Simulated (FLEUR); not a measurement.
# KCl: 7 runs along one coordinate

System: KCl (Pm-3m, 2 atoms in the cell).
Method: Kohn-Sham DFT of a periodic cell, PBE, all-electron, no spin polarisation (FLEUR MaX-R8.1 (patched build s14)).

The 7 runs differ only in the geometry, by an even scaling of the cell at fixed fractional positions. The structure derives from a Materials Project entry.

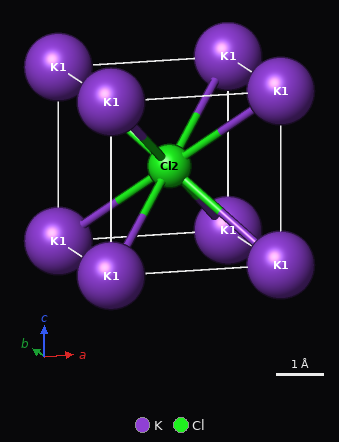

Figure 1. The structure of run 4 (ball-and-stick view of the cell of the calculation, seen slightly off an axis; atoms are numbered from 1 in the order of the input).

## Input of run 4
```
<?xml version="1.0" encoding="UTF-8" standalone="no"?>
<fleurInput fleurInputVersion="0.39">
   <comment>
      KCl                                                                                                 
   </comment>
   <calculationSetup>
      <cutoffs Kmax="3.8" Gmax="11.8" GmaxXC="11.8" numbands="0"/>
      <scfLoop itmax="60" minDistance="0.00001" maxIterBroyd="15" imix="Anderson" alpha="0.05" precondParam="0.0" spinf="2.0"/>
      <coreElectrons ctail="T" frcor="F" kcrel="0" coretail_lmax="0"/>
      <xcFunctional name="pbe" relativisticCorrections="F"/>
      <magnetism jspins="1"/>
      <soc l_soc="F" theta="0.0" phi="0.0" spav="F"/>
      <expertModes spex="0" secvar="F"/>
      <geometryOptimization l_f="T" forcealpha="1.0" forcemix="BFGS" epsdisp="0.0005" epsforce="0.0002"/>
      <ldaU l_linMix="F" mixParam="0.05" spinf="1.0"/>
   </calculationSetup>
   <cell>
      <bzIntegration valenceElectrons="16.0" mode="hist" fermiSmearingEnergy="0.00183747">
         <kPointListSelection listName="default-1"/>
         <!-- k-points included here -->
         <xi:include xmlns:xi="http://www.w3.org/2001/XInclude" href="kpts.xml"> </xi:include>
      </bzIntegration>
      <!-- symmetry operations included here -->
      <xi:include xmlns:xi="http://www.w3.org/2001/XInclude" href="sym.xml"> </xi:include>
      <bulkLattice scale="1.0">
         <bravaisMatrix>
            <row-1>    7.2550289786598210     0.0000000000000000     0.0000000000000000</row-1>
            <row-2>    0.0000000000000000     7.2550289786598210     0.0000000000000000</row-2>
            <row-3>    0.0000000000000000     0.0000000000000000     7.2550289786598210</row-3>
         </bravaisMatrix>
      </bulkLattice>
   </cell>
   <atomSpecies>
      <species name="Potassium (K)" element="K" atomicNumber="19">
         <mtSphere radius="2.66" gridPoints="879" logIncrement="0.014"/>
         <atomicCutoffs lmax="11" lnonsphr="8"/>
         <electronConfig flipSpins="F">
            <coreConfig>(1s1/2) (2s1/2) (2p1/2) (2p3/2)</coreConfig>
            <valenceConfig>(3s1/2) (3p1/2) (3p3/2) (4s1/2)</valenceConfig>
            <stateOccupation state="(4s1/2)" spinUp="0.500000" spinDown="0.500000"/>
         </electronConfig>
         <energyParameters s="4" p="3" d="3" f="4"/>
         <lo type="SCLO" l="0" n="3" eDeriv="0"/>
         <lo type="HELO" l="1" n="4" eDeriv="0"/>
         <lo type="HELO" l="1" n="4" eDeriv="1"/>
         <lo type="SCLO" l="2" n="3" eDeriv="2"/>
         <lo type="SCLO" l="3" n="4" eDeriv="2"/>
      </species>
      <species name="Chlorine (Cl)" element="Cl" atomicNumber="17">
         <mtSphere radius="2.66" gridPoints="879" logIncrement="0.014"/>
         <atomicCutoffs lmax="11" lnonsphr="8"/>
         <electronConfig flipSpins="F">
            <coreConfig>(1s1/2) (2s1/2) (2p1/2) (2p3/2)</coreConfig>
            <valenceConfig>(3s1/2) (3p1/2) (3p3/2)</valenceConfig>
            <stateOccupation state="(3p1/2)" spinUp="0.833333" spinDown="0.833333"/>
            <stateOccupation state="(3p3/2)" spinUp="1.666667" spinDown="1.666667"/>
         </electronConfig>
         <energyParameters s="3" p="3" d="3" f="4"/>
         <lo type="SCLO" l="0" n="3" eDeriv="2"/>
         <lo type="SCLO" l="1" n="3" eDeriv="2"/>
         <lo type="SCLO" l="2" n="3" eDeriv="2"/>
         <lo type="SCLO" l="3" n="4" eDeriv="2"/>
      </species>
   </atomSpecies>
   <atomGroups>
      <atomGroup species="Potassium (K)">
         <relPos label="                   1">.0000000000 .0000000000 .0000000000</relPos>
         <force calculate="T" relaxXYZ="TTT"/>
      </atomGroup>
      <atomGroup species="Chlorine (Cl)">
         <relPos label="                   2">1.000/2.000 1.000/2.000 1.000/2.000</relPos>
         <force calculate="T" relaxXYZ="TTT"/>
      </atomGroup>
   </atomGroups>
   <output dos="F" band="F" slice="F">
      <checks vchk="F" cdinf="F"/>
      <bandDOS minEnergy="-.5*Htr" maxEnergy="0.5*Htr" sigma="0.015" storeEVData="T"/>
      <vacuumDOS vacdos="F" integ="F" star="F" nstars="0" locx1="0.0" locy1="0.0" locx2="0.0" locy2="0.0" nstm="0" tworkf="0.0"/>
      <unfoldingBand unfoldBand="F" supercellX="1" supercellY="1" supercellZ="1"/>
      <plotting iplot="0" polar="F">
         <plot TwoD="T" vec1="  1.0  0.0  0.0" vec2="  0.0  1.0  0.0" vec3="  0.0  0.0  1.0" zero="  0.0  0.0  0.0" file="plot"/>
      </plotting>
      <chargeDensitySlicing numkpt="0" minEigenval="0.0" maxEigenval="0.0" nnne="0" pallst="F"/>
      <specialOutput eonly="F"/>
      <magneticCircularDichroism mcd="F" energyLo="-10.0" energyUp="0.0"/>
   </output>
  <!-- We include the file relax.xml here to enable relaxations (see documentation) -->
  <xi:include xmlns:xi="http://www.w3.org/2001/XInclude" href="relax.xml"> <xi:fallback/> </xi:include>
</fleurInput>
```

Command:
```bash
inpgen -f crystal.txt -profile fastHighL; fleur
```

Run 3 has the same physical settings and fractional positions; its lattice vectors (Å) are:
```
   3.813429    0.000000    0.000000
   0.000000    3.813429    0.000000
   0.000000    0.000000    3.813429
```

## Results, with one run withheld

```csv
run,volume per atom (Å³),"free energy per atom, from the lowest run given (meV)",gap on the mesh (eV)
1,26.596,6.08,5.09
2,27.162,2.46,4.99
3,27.728,?,?
4,28.294,0.00,4.82
5,28.860,0.81,4.74
6,29.426,2.78,4.66
7,29.991,5.80,4.58
```

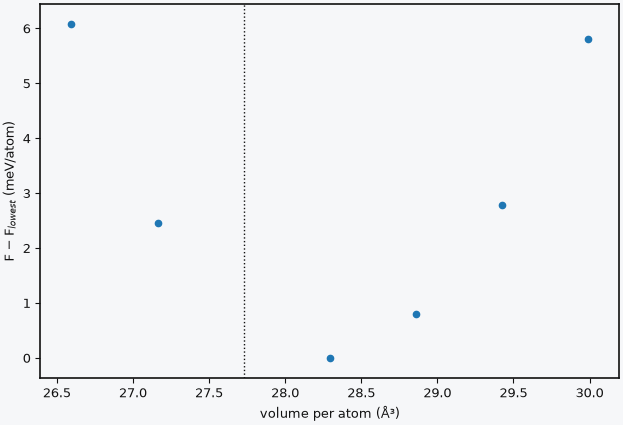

Figure 2. Free energy per atom of the runs given; the dotted line marks run 3.

What should run 3 give?

A cubic polynomial in V^(−2/3) (the Birch–Murnaghan form), fitted to the 6 runs given, misses them by at most 0.01 meV per atom. With x = V^(−2/3) − 0.10757 Å⁻², it reads F = 0.018357 − 206.93 x + 3.1801e+05 x² + 1.0763e+06 x³ (meV per atom). At run 3 it gives 0.50 meV per atom, and the run itself gives 0.49. The fit has its minimum at 28.216 Å³ per atom, where V d²F/dV² gives 18.7 GPa: the bulk modulus at this level, since symmetry fixes the shape and the positions. The gap on the mesh goes, without turning, from 5.09 eV in run 1 to 4.58 eV in run 7; run 3 has 4.90 eV. These are gaps of this functional on this mesh, which can miss the band edges; they aren't the measured gap.

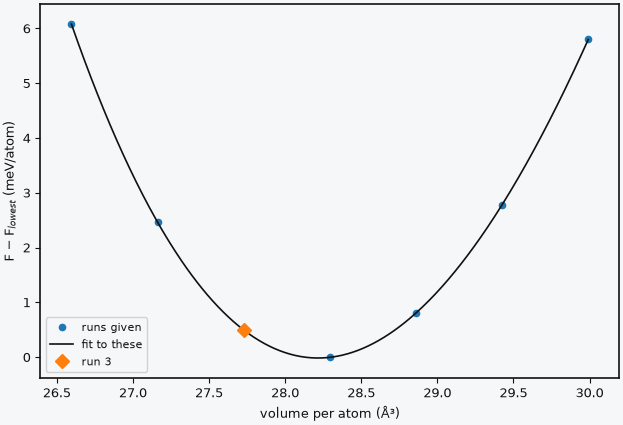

Figure 3. The fit and the withheld run.

## Output (run 3)
```
Welcome to FLEUR        (www.flapw.de)
      MaX-Release 8.1          (www.max-centre.eu)

 ========== k-point set info ==========
 Selected k-point list: default-1
 k-point list type: mesh
 7 x 7 x 7
 Number of k points: 20

 ------------Calculation Setup---------------------------
 Number of OMP-threads    :            1
 Number of basis functions:          427
 Approximate size of matrices (H+S) per k-point:         0.003 GB
 --------------------------------------------------------

 Iteration:     1   Distance:       4.77681878 me/bohr^3

 Iteration:     2   Distance:       4.22237463 me/bohr^3

 Iteration:     3   Distance:       1.65823456 me/bohr^3

 Iteration:     4   Distance:       1.06272765 me/bohr^3

 Iteration:     5   Distance:       0.38104727 me/bohr^3

 Iteration:     6   Distance:       0.19445005 me/bohr^3

 Iteration:     7   Distance:       0.05694588 me/bohr^3

 Iteration:     8   Distance:       0.00303976 me/bohr^3

 Iteration:     9   Distance:       0.00176677 me/bohr^3

 Iteration:    10   Distance:       0.00040646 me/bohr^3

 Iteration:    11   Distance:       0.00042764 me/bohr^3

 Iteration:    12   Distance:       0.00007078 me/bohr^3

 Iteration:    13   Distance:       0.00001828 me/bohr^3

 Iteration:    14   Distance:       0.00001172 me/bohr^3

 Iteration:    15   Distance:       0.00000057 me/bohr^3

 ********************************************************************
 Run finished successfully
 Stop message:
   all done
 ********************************************************************
```

Wall time of the runs with 2 atoms in the input: PBE equation of state (6 runs), 13 to 15 s each; PBE single point, 20 s. They ran on one thread of Intel Xeon Platinum 8581C (Emerald Rapids). The times give a sense of scale, and aren't a controlled comparison. The hosts were shared with other jobs, which can slow a run.
